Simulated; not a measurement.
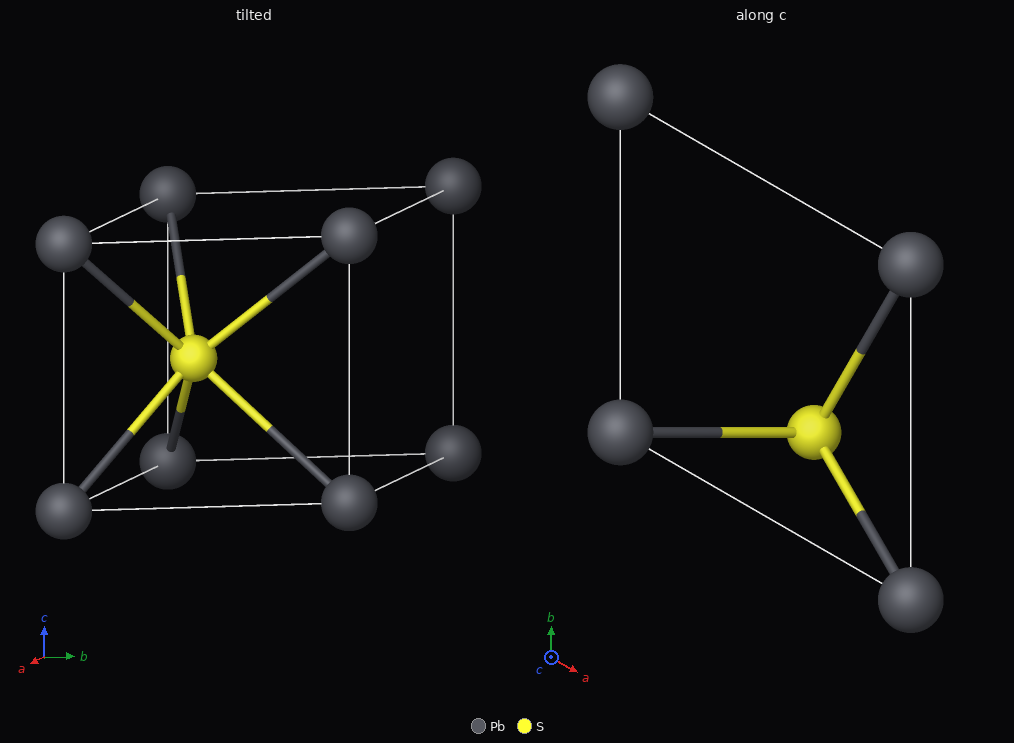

Ball-and-stick drawing of the structure, looking slightly off an axis and along the c axis. The conventional unit cell is outlined; an atom on or near a face, edge or corner is repeated at each equivalent position. Cell: a = 4.01 Å, b = 4.01 Å, c = 3.77 Å, α = 90.00°, β = 90.00°, γ = 120.00°.

Source of the structure: a structure listed in the Materials Project. Earlier steps of the study may have refined or changed the cell and positions. The program was used for an electronic-structure calculation on it.

### What can be read from this drawing?

Formula: PbS. It belongs to space group P-6m2 (No. 187) and has a primitive hexagonal lattice. Type of structure: tungsten carbide (WC) type. The cell comprises 1 formula unit: 1 Pb, 1 S. The coordination shell of Pb holds six S in a trigonal prismatic arrangement at about 3.0 Å. The S atoms are each bonded to six Pb in a trigonal prismatic arrangement at about 3.0 Å. The bonds build a three-dimensional framework.

Method used: DFT PBE+D3(BJ), scalar-relativistic, plane waves, PAW. It ran with E_cut = 420 eV, k-points on a 12×12×12 grid, Gaussian smearing of 0.1 eV, no spin polarisation.

### Metal or not?

No gap: in this calculation bands cross the Fermi level.

### What charge does Bader's analysis assign to each element?

Pb +0.96 e; S -0.96 e.

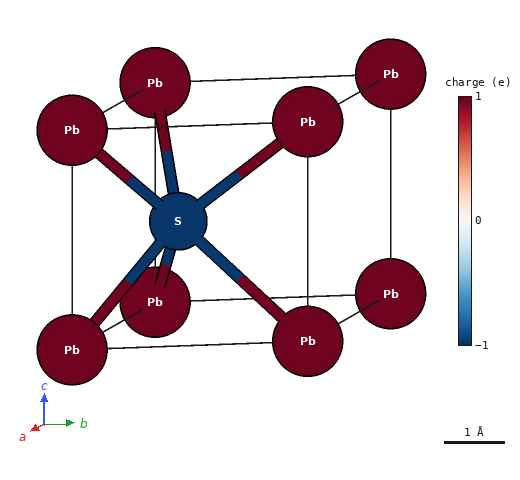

The atoms coloured by those charges. The run's cell of 2 atoms is drawn.

### Has the structure come to rest?

Yes. All forces vanish to within 0.01 eV/Å. The pressure is 0.0 GPa, close to zero.

The PBE+D3(BJ) single point behind this (2 atoms in its input) took 43 s of wall time on one thread of Arm Neoverse V2. Launch command: `dft run input.yaml --threads 1 --pin off --max-ram 2560MiB --backend cpu --events-out ev --progress --plain --runs-dir out`. The host was shared, and the program was a development build.
